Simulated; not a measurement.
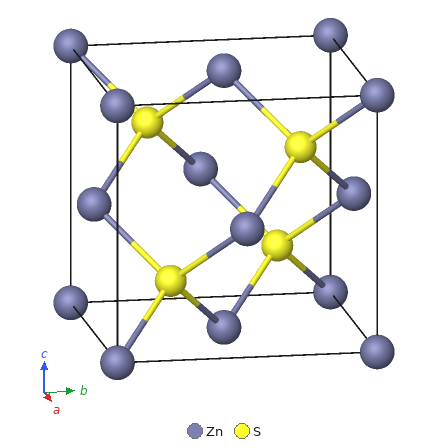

System: ZnS, space group F-43m (No. 216). The picture shows the cell.

Starting cell:
```xyz
8
Lattice="5.4093 0.0000 0.0000 0.0000 -5.4093 0.0000 0.0000 0.0000 -5.4093" Properties=species:S:1:pos:R:3 pbc="T T T"
Zn    0.0000   -2.7046   -2.7046
Zn    2.7046    0.0000   -2.7046
Zn    2.7046   -2.7046    0.0000
Zn    0.0000    0.0000    0.0000
S     4.0570   -4.0570   -4.0570
S     1.3523   -1.3523   -4.0570
S     1.3523   -4.0570   -1.3523
S     4.0570   -1.3523   -1.3523
```

Computed with an electronic-structure code: one atom of a crystal moved along a line, all else fixed, by plane-wave density functional theory with PAW datasets, free energies less that of the undisturbed cell; scalar-relativistic. Level: r2SCAN, no spin polarisation.

```json
{"setting": "wave cutoff", "value": "500 eV"}
{"setting": "k mesh", "value": "4×4×4"}
{"setting": "occupations", "value": "Gaussian"}
{"setting": "smearing width", "value": "0.05 eV"}
{"setting": "k shift", "value": "(0, 0, 0) (mesh steps)"}
{"setting": "start", "value": "as given"}
{"setting": "moved atom", "value": "5"}
{"setting": "direction", "value": "(0, 1, 0) (Cartesian unit vector)"}
```

The points at displacement −0.1333, 0.0667 and 0.2 follow from computed ones by symmetry.

Predict the energy change and force along the direction (sum over moved atoms) against displacement. The displacement takes the values −0.2000, −0.1333, −0.0667, 0.0000, 0.0333, 0.0667, 0.1000, 0.1333, 0.1667, 0.2000 Å.

The energy rises on both sides of the starting structure, which is therefore the lowest of these points. The energy change is 0.1819 eV/cell at displacement −0.2000 Å and 0.1819 eV/cell at 0.2000 Å; the lowest computed point is at displacement 0.0000 Å (0.0000 eV/cell). The force along the direction (sum over moved atoms) falls from 1.81 eV/Å at displacement −0.2000 Å to −1.81 eV/Å at 0.2000 Å, and changes sign near 0.000 Å. The harmonic force constant k (E = k x²/2 near the start) is 9.15 eV/Å².

```
displacement (Å)  energy change (eV/cell)  force along the direction (sum over moved atoms) (eV/Å)
         -0.2000                   0.1819                                                     1.81
         -0.1333                   0.0811                                                     1.21
         -0.0667                   0.0203                                                     0.61
          0.0000                   0.0000                                                     0.00
          0.0333                   0.0051                                                    -0.30
          0.0667                   0.0203                                                    -0.61
          0.1000                   0.0457                                                    -0.91
          0.1333                   0.0811                                                    -1.21
          0.1667                   0.1266                                                    -1.51
          0.2000                   0.1819                                                    -1.81
```

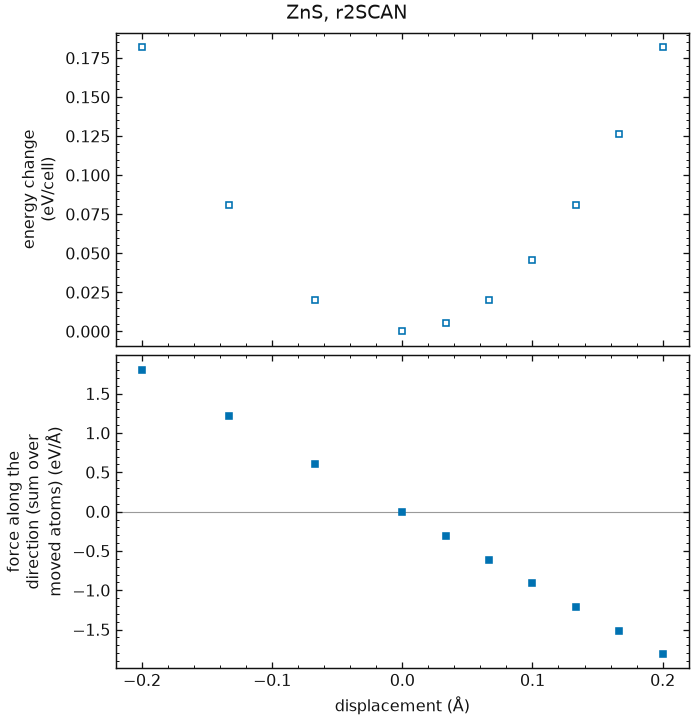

Note: reference crystal is not relaxed.

Run times: 7 of the runs behind this (r2SCAN single point; inputs of 8 atoms) needed 13 to 21 s of wall time each (median 13 s), on 1 to 2 threads of Arm Neoverse V1 or Intel Xeon Platinum 8259CL (Skylake/Cascade Lake). Launch command of the longest: `dft run input.yaml --threads 1 --pin off --max-ram 2560MiB --backend cpu --events-out ev --progress --plain --runs-dir out`. The hosts were shared with other jobs. The program was a development build.
